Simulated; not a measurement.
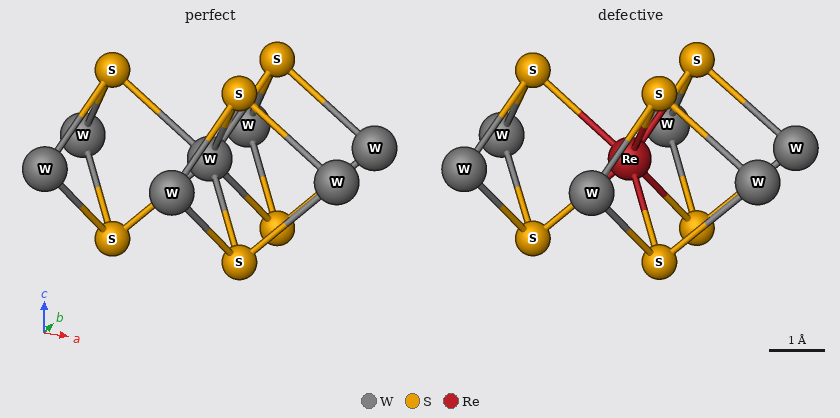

Left: perfect WS₂. Right: the same region with one point defect, after relaxing the atoms in a supercell of 42 sites. A ball-and-stick model of the atoms within 3.3 Å of one point, seen slightly off an axis.

Theory: DFT PBE+D3(BJ), scalar-relativistic, plane waves, PAW. (plane-wave cutoff 420 eV; k-point mesh 2 × 2 × 2; occupations gaussian; smearing width 0.01 eV; collinear spin) The cell is small and the k-mesh coarse, so the numbers are rough. A uniform background neutralises the charged cell. The axes drawn are those of the host's conventional cell.

> What kind of defect was made?

A tungsten atom is replaced by rhenium.

The charge state of the cell is −1.

> How does the lattice respond?

In the host the W atom has 6 S at 2.41 Å; the Re atom ends with 6 S at 2.40 Å. Of the host's atoms, a sulfur atom moves furthest from its site, by 0.03 Å.

Wall-clock times with 42 atoms in the input, where recorded: PBE+D3(BJ) single point, 20 s; PBE+D3(BJ) relaxation, 3 min. They ran on 4 threads of Arm Neoverse V1. Each time covers all that its run computed. The machines were shared with other jobs. The program was a development build.
